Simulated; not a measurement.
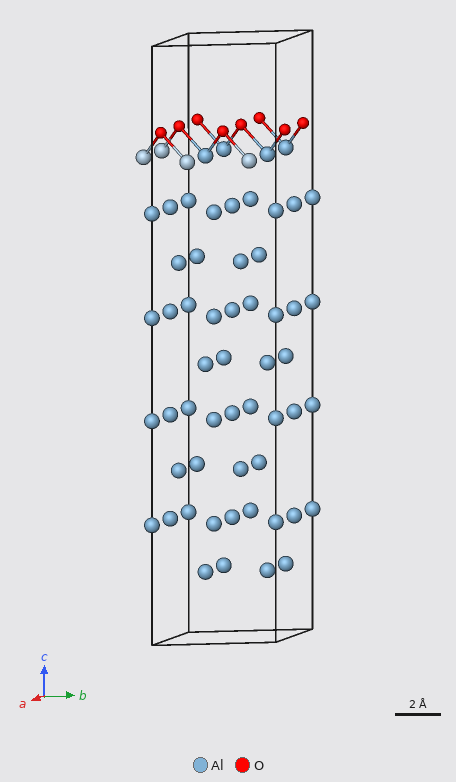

**Figure 1.** The input geometry (ball-and-stick view of the 2 × 2 repeat of the cell, with the vacuum cut short, seen slightly off an axis; neighbours outside the cell are drawn fainter).

# Single-point calculation of Al$_{9}$O (part 1 of 2)

- system: Al$_{9}$O (slab, 10 atoms in the cell)
- method: DFT PBE, scalar-relativistic, plane waves, PAW, PAW set soft_1, spin-polarised

The structure derives from a Materials Project entry. Figures and captions count atoms from 1; the log counts them from 0 in places.

The program's output:
```
Engine: dft, aarch64-unknown-linux-gnu
Pseudopotentials: kind: paw
Pseudopotential: Al, paw, valence charge 3, recommended cutoff 420 eV (normal), [file]
Pseudopotential: O, paw, valence charge 6, recommended cutoff 420 eV (normal), [file]
Functional definition: PBE
  parameter kappa = 0.804
  parameter beta = 0.06672455060314922
  exchange = pbe_x(kappa = kappa, mu = beta*pi^2/3)
  correlation = pbe_c(beta = beta)
Crystal: 10 atoms, lattice volume = 252.176 Å³
Basis set: ecut = 420 eV, 4955 PW (Γ), exchange–correlation on 40×40×480 points (8 copies of the dense FFT grid, shifted against one another)
Bands: 28, of which v1, the nominal top of the filled ones, is band 17 counted from 1 (16 counted from 0)
Symmetry: 2 space group operations
k-points: 25 of 81 (time reversal used)
Non-local potential: Al, projectors of the file, l = 0: 2, l = 1: 2, l = 2: 1
Non-local potential: O, projectors of the file, l = 0: 2, l = 1: 2, l = 2: 1
PAW form: soft (Blöchl's): semilocal exchange-correlation on the pseudo side does not see the compensation charge
PAW one-centre angular grid: Al, 110 points (default); XC on 64 Gauss nodes
PAW one-centre angular grid: O, 110 points (default); XC on 64 Gauss nodes
Initial density: superposition of atomic densities (neutral atoms: chi_scale 0, normalization atom)
Starting moments: Σ|m| = 2 μB on 1 of 10 sites
Initial wavefunctions: pseudopotential atomic-orbital guess
Functional: x = pbe(κ = 0.804, μ = 0.2195149727645171), c = pbe(β = 0.06672455060314922)
SCF iter   1: F=—  HF=-5405.645974 eV  |F-HF|=—  |Δ(HF+E_count)|=         —  Δρ=5.80e-2 (↑1.59e-2 ↓5.80e-2)  dr2=2.96e1  dr2_m=2.67e0  M=0.085 μB ∫|m|=0.432 μB  β_m=0.30  ethr=3.10e-3  p=-0.000 e·Å  D=-7.20e-8 V/Å  ΔV_dip=0.00 eV  dr2_dipole=3.55e1  V_vac-E_F(+/−)=6.96/6.96 eV  ⟨swp⟩=10.4  Hψ=9763  notcnv=0
efield: sawtooth ramp at fractional position 0.8715 (placed from the atoms, in the widest stretch of the axis that holds none; the zero of the levels goes with the place), width 0.0400; the density the first Hamiltonian is built on has a dipole p = -0.000 e·Å; the dipole correction subtracts the counter field D = -7.20e-8 V/Å, which shifts the + side's vacuum level by +0.00 eV against the − side's; the planar-averaged density in the ramp window peaks in size at 5.2e-7 e/Å³
preconditioner: auto → LDOS  [metal: Δε(μ)=0.008 eV  Ē_g=7.862 eV  σ=0.100 eV  W_gap=0.05  n_scr=22 (ndim 8)  ℏωp=13.0 eV  f_vac=0.327  D(μ)=4.23/eV (n_scr^D=18)]
spin=Collinear: LDOS preconditioning applied to the charge; magnetization (m = ρ↑ − ρ↓) channel mixes plain (no charge-response kernel on spin).
SCF iter   2: F=—  HF=-5404.372163 eV  |F-HF|=—  |Δ(HF+E_count)|=    1.27e0  Δρ=3.20e-2 (↑1.70e-2 ↓3.20e-2)  dr2=8.64e0  dr2_m=1.23e0  M=0.080 μB ∫|m|=0.455 μB  β_m=0.30  ethr=3.10e-3  p=-0.101 e·Å  D=-7.27e-2 V/Å  ΔV_dip=2.60 eV  dr2_dipole=1.10e1  V_vac-E_F(+/−)=8.35/5.75 eV  ⟨swp⟩=2.3  Hψ=2961  notcnv=0  defer=224  κ⁻¹=1.0e0(r=1)
SCF iter   3: F=—  HF=-5404.678446 eV  |F-HF|=—  |Δ(HF+E_count)|=   3.06e-1  Δρ=2.48e-2 (↑2.48e-2 ↓1.77e-2)  dr2=4.49e1  dr2_m=7.26e-2  M=0.733 μB ∫|m|=0.987 μB  β_m=0.30  ethr=3.10e-3  p=-0.219 e·Å  D=-1.57e-1 V/Å  ΔV_dip=5.63 eV  dr2_dipole=3.54e1  V_vac-E_F(+/−)=9.69/4.06 eV  ⟨swp⟩=2.7  Hψ=2765  notcnv=0  defer=262  κ⁻¹=4.4e-3(r=2)
SCF iter   4: F=—  HF=-5404.569083 eV  |F-HF|=—  |Δ(HF+E_count)|=   1.09e-1  Δρ=2.33e-2 (↑2.33e-2 ↓1.42e-2)  dr2=2.66e1  dr2_m=8.61e-2  M=0.623 μB ∫|m|=0.867 μB  β_m=0.30  ethr=3.10e-3  p=-0.204 e·Å  D=-1.47e-1 V/Å  ΔV_dip=5.24 eV  dr2_dipole=2.00e1  V_vac-E_F(+/−)=9.51/4.27 eV  ⟨swp⟩=1.1  Hψ=1702  notcnv=0  defer=260  κ⁻¹=2.2e-4(r=3)
SCF iter   5: F=—  HF=-5404.250541 eV  |F-HF|=—  |Δ(HF+E_count)|=   3.19e-1  Δρ=1.69e-2 (↑1.34e-2 ↓1.69e-2)  dr2=3.68e0  dr2_m=4.82e-1  M=0.076 μB ∫|m|=0.380 μB  β_m=0.30  ethr=3.10e-3  p=-0.128 e·Å  D=-9.21e-2 V/Å  ΔV_dip=3.29 eV  dr2_dipole=4.88e0  V_vac-E_F(+/−)=8.32/5.03 eV  ⟨swp⟩=2.5  Hψ=1989  notcnv=0  defer=260  κ⁻¹=1.0e-4(r=4)
SCF iter   6: F=—  HF=-5404.357337 eV  |F-HF|=—  |Δ(HF+E_count)|=   1.07e-1  Δρ=1.74e-2 (↑6.61e-3 ↓1.74e-2)  dr2=5.72e0  dr2_m=2.99e-1  M=0.048 μB ∫|m|=0.285 μB  β_m=0.30  ethr=3.10e-3  p=-0.127 e·Å  D=-9.08e-2 V/Å  ΔV_dip=3.25 eV  dr2_dipole=5.39e0  V_vac-E_F(+/−)=7.62/4.37 eV  ⟨swp⟩=1.7  Hψ=1929  notcnv=0  defer=250  κ⁻¹=6.2e-5(r=5)
SCF iter   7: F=—  HF=-5404.287120 eV  |F-HF|=—  |Δ(HF+E_count)|=   7.02e-2  Δρ=1.07e-2 (↑5.77e-3 ↓1.07e-2)  dr2=1.03e0  dr2_m=1.54e-1  M=0.065 μB ∫|m|=0.260 μB  β_m=0.30  ethr=3.10e-3  p=-0.164 e·Å  D=-1.18e-1 V/Å  ΔV_dip=4.21 eV  dr2_dipole=8.82e-1  V_vac-E_F(+/−)=8.28/4.07 eV  ⟨swp⟩=1.8  Hψ=1312  notcnv=0  defer=250  κ⁻¹=9.3e-6(r=6)
SCF iter   8: F=—  HF=-5404.317137 eV  |F-HF|=—  |Δ(HF+E_count)|=   3.00e-2  Δρ=9.14e-3 (↑3.80e-3 ↓9.14e-3)  dr2=1.00e0  dr2_m=9.49e-2  M=0.050 μB ∫|m|=0.217 μB  β_m=0.30  ethr=3.10e-3  p=-0.164 e·Å  D=-1.18e-1 V/Å  ΔV_dip=4.21 eV  dr2_dipole=9.18e-1  V_vac-E_F(+/−)=8.32/4.10 eV  ⟨swp⟩=1.1  Hψ=1782  notcnv=0  defer=250  κ⁻¹=1.9e-6(r=7)
SCF iter   9: F=—  HF=-5404.309144 eV  |F-HF|=—  |Δ(HF+E_count)|=   7.99e-3  Δρ=4.91e-3 (↑3.69e-3 ↓4.91e-3)  dr2=5.13e-2  dr2_m=4.25e-2  M=0.079 μB ∫|m|=0.211 μB  β_m=0.30  ethr=3.04e-3  p=-0.174 e·Å  D=-1.25e-1 V/Å  ΔV_dip=4.48 eV  dr2_dipole=3.91e-2  V_vac-E_F(+/−)=8.55/4.07 eV  ⟨swp⟩=1.6  Hψ=1233  notcnv=0  defer=251  κ⁻¹=4.7e-7(r=8)
SCF iter  10: F=—  HF=-5404.314684 eV  |F-HF|=—  |Δ(HF+E_count)|=   5.54e-3  Δρ=4.58e-3 (↑2.78e-3 ↓4.58e-3)  dr2=1.35e-1  dr2_m=3.10e-2  M=0.059 μB ∫|m|=0.176 μB  β_m=0.30  ethr=1.55e-4  p=-0.174 e·Å  D=-1.25e-1 V/Å  ΔV_dip=4.47 eV  dr2_dipole=1.15e-1  V_vac-E_F(+/−)=8.55/4.08 eV  ⟨swp⟩=1.9  Hψ=2272  notcnv=0  defer=263  κ⁻¹=2.7e-7(r=8)
SCF iter  11: F=—  HF=-5404.317646 eV  |F-HF|=—  |Δ(HF+E_count)|=   2.96e-3  Δρ=3.13e-3 (↑2.24e-3 ↓3.13e-3)  dr2=2.91e-2  dr2_m=1.66e-2  M=0.063 μB ∫|m|=0.164 μB  β_m=0.52  ethr=1.55e-4  p=-0.177 e·Å  D=-1.27e-1 V/Å  ΔV_dip=4.54 eV  dr2_dipole=2.25e-2  V_vac-E_F(+/−)=8.61/4.07 eV  ⟨swp⟩=1.2  Hψ=1160  notcnv=0  defer=263
Mixer restart at iter 11: flushing history
spin-set hold released at iteration 11 (site moments contracting): the magnetisation degrees of freedom join the quasi-Newton model from the next iteration; the mixer history was flushed
SCF iter  12: F=—  HF=-5404.321906 eV  |F-HF|=—  |Δ(HF+E_count)|=   4.26e-3  Δρ=2.26e-3 (↑1.38e-3 ↓2.26e-3)  dr2=3.36e-2  dr2_m=7.53e-3  M=0.052 μB ∫|m|=0.134 μB  β_m=0.65  ethr=8.81e-5  p=-0.177 e·Å  D=-1.27e-1 V/Å  ΔV_dip=4.55 eV  dr2_dipole=2.83e-2  V_vac-E_F(+/−)=8.62/4.07 eV  ⟨swp⟩=1.5  Hψ=1252  notcnv=0  defer=263
density mixer auto → msr1: a metal under ldos (density of states about μ 1.07 of a free-electron gas's, 22 screened modes)
SCF iter  13: F=—  HF=-5404.324600 eV  |F-HF|=—  |Δ(HF+E_count)|=   2.69e-3  Δρ=1.65e-3 (↑1.02e-3 ↓1.65e-3)  dr2=1.74e-2  dr2_m=4.00e-3  M=0.044 μB ∫|m|=0.107 μB  β_m=0.82  ethr=8.81e-5  p=-0.178 e·Å  D=-1.28e-1 V/Å  ΔV_dip=4.58 eV  dr2_dipole=1.51e-2  V_vac-E_F(+/−)=8.65/4.07 eV  ⟨swp⟩=1.5  Hψ=1264  notcnv=0  defer=263
SCF iter  14: F=—  HF=-5404.328003 eV  |F-HF|=—  |Δ(HF+E_count)|=   3.40e-3  Δρ=4.77e-4 (↑4.77e-4 ↓2.09e-4)  dr2=3.58e-3  dr2_m=2.13e-4  M=0.017 μB ∫|m|=0.029 μB  β_m=0.88  ethr=5.27e-5  p=-0.180 e·Å  D=-1.29e-1 V/Å  ΔV_dip=4.62 eV  dr2_dipole=3.05e-3  V_vac-E_F(+/−)=8.70/4.08 eV  ⟨swp⟩=2.1  Hψ=2065  notcnv=0  defer=265
SCF iter  15: F=—  HF=-5404.328091 eV  |F-HF|=—  |Δ(HF+E_count)|=   8.80e-5  Δρ=2.57e-4 (↑2.57e-4 ↓1.72e-4)  dr2=4.51e-4  dr2_m=1.01e-4  M=0.012 μB ∫|m|=0.021 μB  β_m=0.94  ethr=1.08e-5  p=-0.180 e·Å  D=-1.29e-1 V/Å  ΔV_dip=4.62 eV  dr2_dipole=4.03e-4  V_vac-E_F(+/−)=8.70/4.08 eV  ⟨swp⟩=1.5  Hψ=1350  notcnv=0  defer=265
SCF iter  16: F=—  HF=-5404.328189 eV  |F-HF|=—  |Δ(HF+E_count)|=   9.78e-5  Δρ=1.09e-4 (↑1.09e-4 ↓3.14e-5)  dr2=2.00e-4  dr2_m=5.45e-6  M=0.003 μB ∫|m|=0.005 μB  β_m=0.84  ethr=1.37e-6  p=-0.180 e·Å  D=-1.29e-1 V/Å  ΔV_dip=4.61 eV  dr2_dipole=1.65e-4  V_vac-E_F(+/−)=8.69/4.08 eV  ⟨swp⟩=2.6  Hψ=2081  notcnv=0  defer=265
SCF iter  17: F=—  HF=-5404.328194 eV  |F-HF|=—  |Δ(HF+E_count)|=   5.24e-6  Δρ=3.61e-5 (↑3.61e-5 ↓8.87e-6)  dr2=5.23e-5  dr2_m=6.90e-7  M=0.001 μB ∫|m|=0.002 μB  β_m=0.80  ethr=6.05e-7  p=-0.180 e·Å  D=-1.29e-1 V/Å  ΔV_dip=4.61 eV  dr2_dipole=4.80e-5  V_vac-E_F(+/−)=8.69/4.08 eV  ⟨swp⟩=1.5  Hψ=1252  notcnv=0  defer=265
SCF iter  18: F=—  HF=-5404.328207 eV  |F-HF|=—  |Δ(HF+E_count)|=   1.29e-5  Δρ=8.00e-6 (↑4.00e-6 ↓8.00e-6)  dr2=6.78e-7  dr2_m=5.30e-8  M=0.000 μB ∫|m|=0.001 μB  β_m=0.90  ethr=1.59e-7  p=-0.180 e·Å  D=-1.29e-1 V/Å  ΔV_dip=4.61 eV  dr2_dipole=6.63e-7  V_vac-E_F(+/−)=8.69/4.08 eV  ⟨swp⟩=1.5  Hψ=1349  notcnv=0  defer=265
SCF iter  19: F=—  HF=-5404.328207 eV  |F-HF|=—  |Δ(HF+E_count)|=   4.65e-7  Δρ=4.70e-6 (↑4.70e-6 ↓1.47e-6)  dr2=5.24e-7  dr2_m=1.58e-8  M=0.000 μB ∫|m|=0.000 μB  β_m=0.84  ethr=2.05e-9  p=-0.180 e·Å  D=-1.29e-1 V/Å  ΔV_dip=4.61 eV  dr2_dipole=5.15e-7  V_vac-E_F(+/−)=8.69/4.08 eV  ⟨swp⟩=2.8  Hψ=2382  notcnv=0  defer=265
SCF iter  20: F=—  HF=-5404.328207 eV  |F-HF|=—  |Δ(HF+E_count)|=   4.19e-8  Δρ=4.93e-7 (↑4.38e-7 ↓4.93e-7)  dr2=1.65e-8  dr2_m=1.75e-10  M=0.000 μB ∫|m|=0.000 μB  β_m=0.77  ethr=3.03e-10  p=-0.180 e·Å  D=-1.29e-1 V/Å  ΔV_dip=4.61 eV  dr2_dipole=5.17e-9  V_vac-E_F(+/−)=8.69/4.08 eV  ⟨swp⟩=24.8  Hψ=15423  notcnv=0
SCF iter  21: F=—  HF=-5404.328207 eV  |F-HF|=—  |Δ(HF+E_count)|=   1.18e-8  Δρ=2.93e-7 (↑1.50e-7 ↓2.93e-7)  dr2=1.05e-9  dr2_m=4.00e-11  M=0.000 μB ∫|m|=0.000 μB  β_m=0.81  ethr=4.99e-11  p=-0.180 e·Å  D=-1.29e-1 V/Å  ΔV_dip=4.61 eV  dr2_dipole=8.91e-10  V_vac-E_F(+/−)=8.69/4.08 eV  ⟨swp⟩=10.0  Hψ=8009  notcnv=0
SCF iter  22: F=-5404.328207 eV  HF=-5404.328207 eV  |F-HF|=1.71e-10  |Δ(HF+E_count)|=  7.53e-10  Δρ=7.99e-8 (↑5.99e-8 ↓7.99e-8)  dr2=1.29e-10  dr2_m=9.23e-12  M=0.000 μB ∫|m|=0.000 μB  ethr=3.19e-12  p=-0.180 e·Å  D=-1.29e-1 V/Å  ΔV_dip=4.61 eV  dr2_dipole=1.00e-10  V_vac-E_F(+/−)=8.69/4.08 eV  ⟨swp⟩=8.1  Hψ=7128  notcnv=0
SCF 1 converged in 22 iterations: F = -5404.328207 eV  dr2 = 1.29e-10
  greatest PAW one-centre occupation: 0.876 electrons in one spin orbital (limit 2), on the O atom at site 9 (counted from 0), in its partial waves of l = 0
```

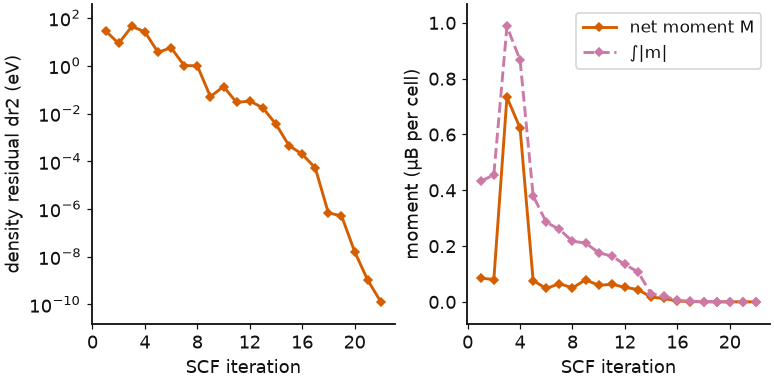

**Figure 2.** Convergence of the self-consistent field: density residual dr2 and magnetic moment against the SCF iteration. The residual falls unevenly and jumps up by a factor of two or more 2 times on the way down. The net moment goes from 0.1 to 0.0 μB per cell, with excursions between 0.0 and 0.7 on the way, and ∫|m| falls to zero.

Run time: the PBE single point behind this (10 atoms in its input) took 2.5 min of wall time on one thread of Arm Neoverse N1, with a peak memory of 0.57 GiB. Launch command: `dft run input.yaml --threads 1 --pin off --max-ram 3072MiB --backend cpu --events-out ev --progress --plain --runs-dir out`. The host was shared, so the time is rough. The program was a development build.
